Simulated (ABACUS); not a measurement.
# MoP (P-6m2) in ABACUS: equation of state, part 2 of 2

ABACUS 3.10.1.

### 7 Equation of state, PBE, 14.93 Å³/atom (volume scaled by 1.04)

Input file INPUT:

```
INPUT_PARAMETERS
suffix              MoP
calculation         scf
basis_type          pw
pseudo_dir          ./
symmetry            1
dft_functional      pbe
ecutwfc             81
pseudo_rcut         10
nspin               1
nbands              14
ks_solver           dav
smearing_method     fd
smearing_sigma      0.00367493
scf_thr             1e-08
scf_nmax            100
mixing_type         broyden
mixing_beta         0.7
cal_force           1
cal_stress          1
kpar                4
```

Input file STRU:

```
ATOMIC_SPECIES
Mo 95.9500 Mo.upf
P 30.9738 P.upf

LATTICE_CONSTANT
1.8897261246

LATTICE_VECTORS
3.2654127585 0.0000000000 0.0000000000
-1.6327063793 2.8279304027 0.0000000000
0.0000000000 0.0000000000 3.2329916576

ATOMIC_POSITIONS
Direct

Mo
0.0
1
0.0000000000 0.0000000000 0.0000000000 1 1 1

P
0.0
1
0.3333333333 0.6666666667 0.5000000000 1 1 1
```

Input file KPT:

```
K_POINTS
0
Gamma
10 10 8 0 0 0
```

Potentials or basis: PseudoDojo NC SR 0.4.1 PBE standard, plane waves.

Run with:

```bash
$ OMP_NUM_THREADS=1 mpirun -np 4 abacus > log
```

running log:

```text
ABACUS v3.10.1

               Atomic-orbital Based Ab-initio Computation at UStc

 ------------------------------------------------------------------------------------

 READING GENERAL INFORMATION
                           global_out_dir = OUT.MoP/
                           global_in_card = INPUT
                               pseudo_dir = ./
                              orbital_dir =
                                    DSIZE = 4
                                    GSIZE = 1

 READING UNITCELL INFORMATION
                                    ntype = 2
                  lattice constant (Bohr) = 1.88973
              lattice constant (Angstrom) = 1

 READING ATOM TYPE 1
                               atom label = Mo
                      L=0, number of zeta = 1
                      L=1, number of zeta = 1
                      L=2, number of zeta = 1
             number of atom for this type = 1

 READING ATOM TYPE 2
                               atom label = P
                      L=0, number of zeta = 1
                      L=1, number of zeta = 1
                      L=2, number of zeta = 1
             number of atom for this type = 1

                        TOTAL ATOM NUMBER = 2
DIRECT COORDINATES
    atom                   x                   y                   z     mag                  vx                  vy                  vz
taud_Mo1            0.0000000000        0.0000000000        0.0000000000  0.0000        0.0000000000        0.0000000000        0.0000000000
taud_P1            0.3333333333        0.6666666667        0.5000000000  0.0000        0.0000000000        0.0000000000        0.0000000000

                          Volume (Bohr^3) = 201.469
                             Volume (A^3) = 29.8546

 Lattice vectors: (Cartesian coordinate: in unit of a_0)
             +3.26541                  +0                  +0
             -1.63271            +2.82793                  +0
                   +0                  +0            +3.23299
 Reciprocal vectors: (Cartesian coordinate: in unit of 2 pi/a_0)
             +0.30624           +0.176808                  -0
                   -0           +0.353615                  -0
                   +0                  -0           +0.309311
 The esolver type has been set to : ksdft_pw

                PAO radial cut off (Bohr) = 10

 Read in pseudopotential file is Mo.upf
                     pseudopotential type = NC
          exchange-correlation functional = PBE
                 nonlocal core correction = 1
                        valence electrons = 14
                                     lmax = 2
                           number of zeta = 4
                     number of projectors = 6
                           L of projector = 0
[... 5 lines left out ...]
                PAO radial cut off (Bohr) = 10

 Read in pseudopotential file is P.upf
                     pseudopotential type = NC
          exchange-correlation functional = PBE
                 nonlocal core correction = 1
                        valence electrons = 5
                                     lmax = 2
                           number of zeta = 2
                     number of projectors = 6
                           L of projector = 0
                           L of projector = 0
                           L of projector = 1
                           L of projector = 1
                           L of projector = 2
                           L of projector = 2
     initial pseudo atomic orbital number = 14

 SETUP THE ELECTRONS NUMBER
            electron number of element Mo = 14
      total electron number of element Mo = 14
             electron number of element P = 5
       total electron number of element P = 5
            AUTOSET number of electrons:  = 19
                           occupied bands = 10
                                   NBANDS = 14
                                   NLOCAL = 18

[... 140 lines left out ...]
[... K-POINTS DIRECT COORDINATES: 18 rows ...]

 SETUP PLANE WAVES FOR WAVE FUNCTIONS
     energy cutoff for wavefunc (unit:Ry) = 81
              fft grid for wave functions = [ 36, 36, 36 ]
                    number of plane waves = 3379
                         number of sticks = 253

 PARALLEL PW FOR WAVE FUNCTIONS
     PROC   COLUMNS(POT)             PW
        1            253           3379
 --------------- sum -------------------
        1            253           3379

 SETUP NONLOCAL PSEUDOPOTENTIALS IN PLANE WAVE BASIS
 Mo non-local projectors:
 projector 1 L=0
 projector 2 L=0
 projector 3 L=1
 projector 4 L=1
 projector 5 L=2
 projector 6 L=2
 P non-local projectors:
 projector 1 L=0
 projector 2 L=0
 projector 3 L=1
 projector 4 L=1
 projector 5 L=2
 projector 6 L=2
      TOTAL NUMBER OF NONLOCAL PROJECTORS = 36

 Init Non-Local PseudoPotential table :
 Init Non-Local-Pseudopotential done.

                                     npwx = 2519

 Make real space PAO into reciprocal space.
       max mesh points in Pseudopotential = 1001
     dq(describe PAO in reciprocal space) = 0.01
                                    max q = 1084

 number of pseudo atomic orbitals for Mo is 4
WARNING: norm of atomic wavefunction # 3 of atomic type Mo is 0.999963, renormalized
WARNING: norm of atomic wavefunction # 4 of atomic type Mo is 0.999469, renormalized

 number of pseudo atomic orbitals for P is 2
WARNING: norm of atomic wavefunction # 2 of atomic type P is 0.999977, renormalized

 -------------------------------------------
 SELF-CONSISTENT
 -------------------------------------------
                                 init_chg = atomic

 PW ALGORITHM --------------- ION=   1  ELEC=   1--------------------------------

 Density error is 0.299091113958
                          Error Threshold = 0.01
----------------------------------------------------------
     Energy           Rydberg                 eV
----------------------------------------------------------
 E_KohnSham     -154.3705741919      -2100.3194125415
 E_Harris       -158.7013113745      -2159.2421147649
 E_Fermi        1.2931652936         17.5944164485
----------------------------------------------------------
[... 63 lines left out ...]
 Density error is 3.64499455695e-09
                          Error Threshold = 4.42814544063e-10
----------------------------------------------------------
     Energy           Rydberg                 eV
----------------------------------------------------------
 E_KohnSham     -154.5062880090      -2102.1658937515
 E_KS(sigma->0) -154.5061179883      -2102.1635805011
 E_Harris       -154.5067033152      -2102.1715442824
 E_band         -5.4441597170        -74.0715929730
 E_one_elec     -30.3294062196       -412.6527415435
 E_Hartree      25.4684946280        346.5166464229
 E_xc           -24.8693583312       -338.3649789086
 E_Ewald        -124.7756780447      -1697.6601932215
 E_entropy(-TS) -0.0003400414        -0.0046265006
 E_descf        0.0000000000         0.0000000000
 E_exx          0.0000000000         0.0000000000
 E_Fermi        1.2190308852         16.5857660760
----------------------------------------------------------

 charge density convergence is achieved
 final etot is -2102.1658938 eV
 EFERMI = 16.585766076 eV

 STATE ENERGY(eV) AND OCCUPATIONS    NSPIN == 1
 1/18 kpoint (Cartesian) = 0.0000 0.0000 0.0000 (2519 pws)
       1       -44.6531     0.00250000
       2       -18.7993     0.00250000
       3       -18.5924     0.00250000
       4       -18.5924     0.00250000
       5        2.92705     0.00250000
       6        12.6471     0.00250000
       7        13.4297     0.00250000
       8        13.4297     0.00250000
       9        15.8482     0.00250000
      10        16.8449    1.39468e-05
      11        16.8449    1.39468e-05
      12        20.5359    1.22272e-37
      13        20.5359    1.22272e-37
      14        22.0108    1.89040e-50
[... 66 lines left out ...]
       1       -44.6261     0.00750000
       2       -18.8847     0.00750000
       3       -18.7598     0.00750000
       4       -18.6607     0.00750000
       5        5.42374     0.00750000
       6        9.56279     0.00750000
       7        12.8055     0.00750000
       8        13.0790     0.00750000
       9        15.3180     0.00750000
      10        16.1939     0.00749704
      11        18.2225    4.55359e-17
      12        18.7946    4.89175e-22
      13        21.0725    8.01034e-42
      14        22.5836    6.00627e-55

[... levels at 12 further k points ...]

------------------------------------------------------------------------------------------
 TOTAL-FORCE (eV/Angstrom)
------------------------------------------------------------------------------------------
                       Mo1         0.0000000000         0.0000000000         0.0000000000
                        P1         0.0000000000         0.0000000000         0.0000000000
------------------------------------------------------------------------------------------

----------------------------------------------------------------
 TOTAL-STRESS (KBAR)
----------------------------------------------------------------
       -47.9610275135        -0.0000000008         0.0000000000
        -0.0000000008       -47.9610275136         0.0000000000
         0.0000000000        -0.0000000000       -75.0970851213
----------------------------------------------------------------
 TOTAL-PRESSURE: -57.006380 KBAR

 --------------------------------------------
 !FINAL_ETOT_IS -2102.1658937514516765 eV
 --------------------------------------------
```

It took 12 s on 4 MPI ranks of Intel Xeon Platinum 8375C at 2.90GHz (Ice Lake), shared host; peak memory 0.32 GiB.

What came out:

| Property | Result |
| --- | --- |
| Free energy | -2102.1659 eV |
| Pressure | -5.7 GPa |
| Band gap on the k mesh | none (metal or under the smearing width) |

### 8 Equation of state, PBE, 15.21 Å³/atom (volume scaled by 1.06)

INPUT is that of step 7.

Changes to STRU since step 7:

```diff
@@ -8,5 +8,5 @@
 LATTICE_VECTORS
-3.2654127585 0.0000000000 0.0000000000
--1.6327063793 2.8279304027 0.0000000000
-0.0000000000 0.0000000000 3.2329916576
+3.2862121267 0.0000000000 0.0000000000
+-1.6431060633 2.8459431839 0.0000000000
+0.0000000000 0.0000000000 3.2535845163
```

KPT is that of step 7.

Run with:

```bash
$ OMP_NUM_THREADS=1 mpirun -np 4 abacus > log
```

It took 16 s on 4 MPI ranks of Intel Xeon Platinum 8375C at 2.90GHz (Ice Lake), shared host; peak memory 0.32 GiB.

Results (log left out):

```
Free energy            : -2102.1390 eV
Pressure               : -9.3 GPa
Band gap on the k mesh : none (metal or under the smearing width)
```

### 9 Equation of state, PBE

Potentials or basis: PseudoDojo NC SR 0.4.1 PBE standard, plane waves.

This step only gathers the single runs of the series.

Results:

```
Equilibrium volume                        : 14.53 Å³/atom
Bulk modulus at fixed shape and positions : 223 GPa
Pressure derivative of the bulk modulus   : 4.4
```

Energy against volume, from the lowest point:
| volume (Å³/atom) | energy (meV/atom) |
| --- | --- |
| 13.492 | 58.21 |
| 13.779 | 29.02 |
| 14.066 | 10.28 |
| 14.353 | 0.92 |
| 14.640 | 0.00 |
| 14.927 | 6.65 |
| 15.214 | 20.09 |

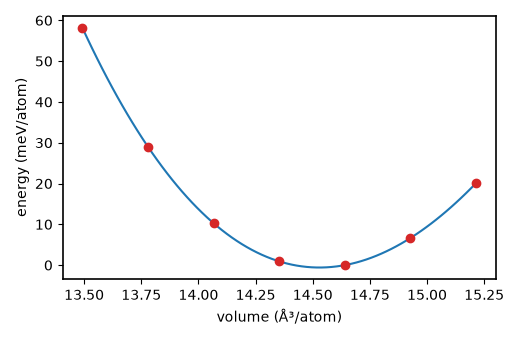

E(V) and its fit.

Caveat: the cell was scaled at fixed shape and fractional positions, which overstates the stiffness of a crystal with free parameters, most of all of layers and chains.
